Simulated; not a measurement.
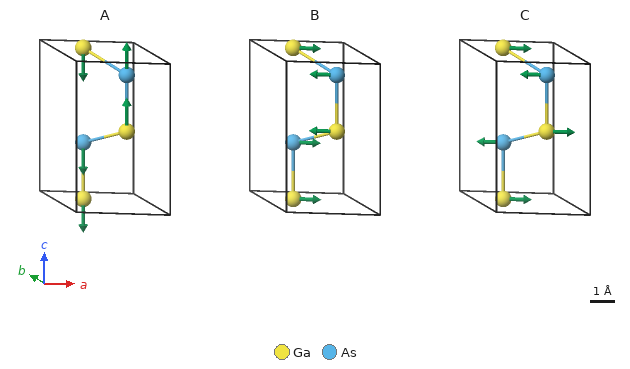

Modes of a crystal of GaAs, space group P6₃mc (No. 186), at the zone centre (one member of each degenerate set). The green arrows give the relative displacements of the atoms. A ball-and-stick model of the cell of the calculation, seen slightly off an axis.

The calculation used an electronic-structure code, DFT PBE, scalar-relativistic, plane waves, PAW.

Frequencies are those without the non-analytic (LO–TO) term.

Q: Which are infrared-active and which Raman-active?

A: A is B₁, silent by symmetry (neither infrared- nor Raman-active) (198 cm⁻¹). B is E₂, Raman-active by symmetry (240 cm⁻¹). C is E₁, infrared- and Raman-active by symmetry (253 cm⁻¹).

Time and hardware: the PBE phonon run behind this took 12 min of wall time on one thread of Arm Neoverse V1, with a peak memory of 2.2 GiB. The host was shared with other jobs. The program was a development build.
